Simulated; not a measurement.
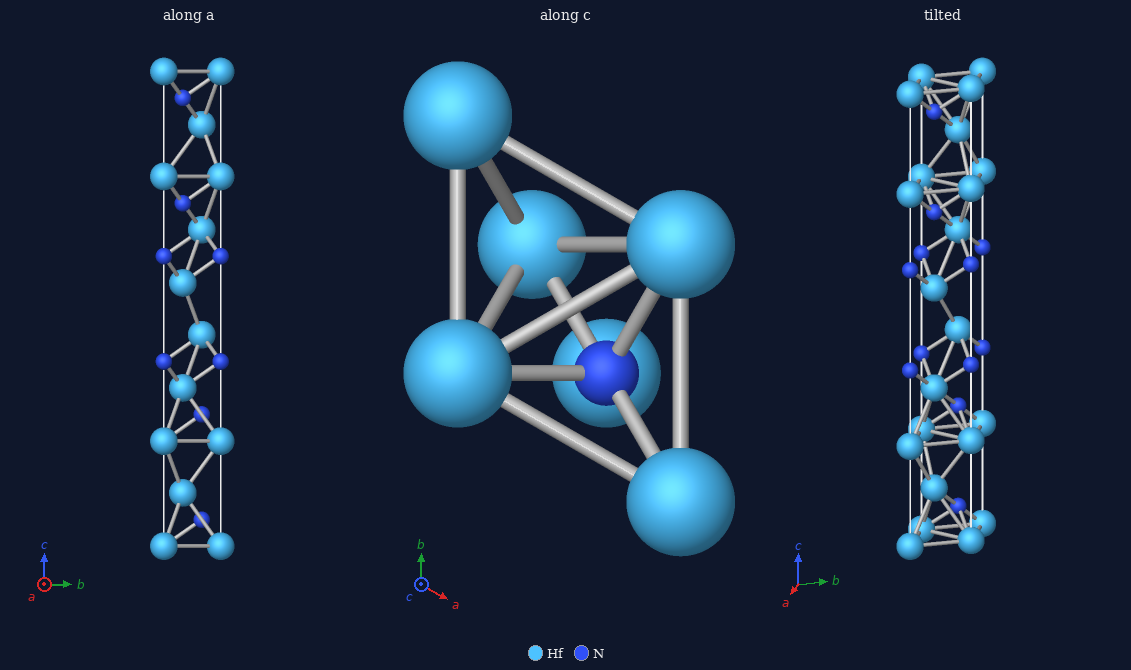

Structure drawing (ball-and-stick), viewed along the a axis, along the c axis and slightly off an axis. The edges of the conventional unit cell are marked.

The lattice constants are a = 3.19 Å, b = 3.19 Å, c = 23.12 Å, α = 90.00°, β = 90.00°, γ = 120.00°.

Question: Read off the composition.

Answer: Hf₃N₂. The cell holds 9 Hf, 6 N, counting shared atoms by their share.

Question: Which Bravais lattice does it have?

Answer: Rhombohedral (trigonal R) lattice; the crystal system is trigonal.

Question: What is the Hermann-Mauguin symbol of the space group?

Answer: R-3m (No. 166), with Hf on 6c, Hf on 3a and N on 6c.

Origin of the cell: a structure listed in the Materials Project. A relaxation with the program, DFT PBEsol, scalar-relativistic, plane waves, PAW gave the geometry drawn.

Run time: the PBEsol cell relaxation behind this (5 atoms in its input) took 3 min of wall time on one thread of virtual AMD Turin (Zen 5), with a peak memory of 0.6 GiB. The host was shared with other jobs. The program was a development build.
